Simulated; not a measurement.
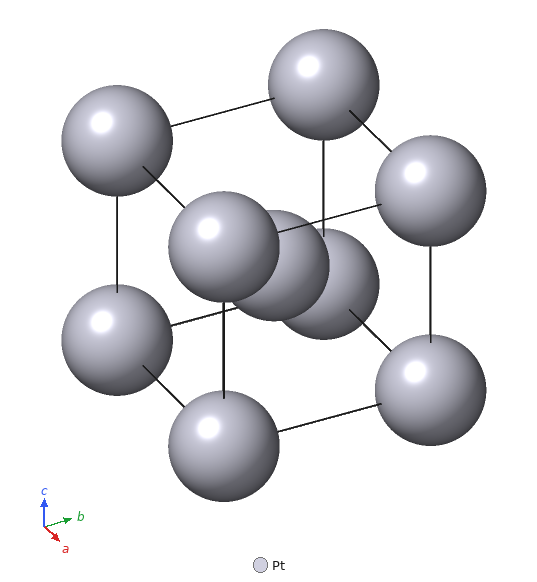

The image is a spheres-only drawing of a crystal, viewed from a general direction. Atoms at the boundary of the drawn cell (a repeat of the simulation cell) (the box) are drawn once for each face, edge or corner they touch.

Pt, a = 3.14 Å, b = 3.17 Å, c = 3.17 Å, α = 90.00°, β = 90.00°, γ = 90.00°.

All computed values are from DFT r2SCAN, scalar-relativistic, plane waves, PAW. Settings: wavefunction cutoff 500 eV, k-points about 0.13 Å⁻¹ apart, Gaussian smearing of 0.15 eV, no spin polarisation.

**Metal or not?**

No gap: in this calculation bands cross the Fermi level.

**Would the cell expand or shrink if it could?**

The computed pressure is -4.2 GPa (stretched: it would shrink). The stress isn't hydrostatic: its largest component is 4.8 GPa in size.

Provenance: a structure listed in the Materials Project. The cell was then strained or its atoms displaced on purpose. The program was used for an electronic-structure calculation on it.

At this level of theory the cell isn't at rest (stretched, at -4 GPa), so its distances can differ from those at equilibrium, the more so the softer the solid.

Cost: the r2SCAN single point behind this took 11 s on one thread (processor not recorded). The program was a development build.
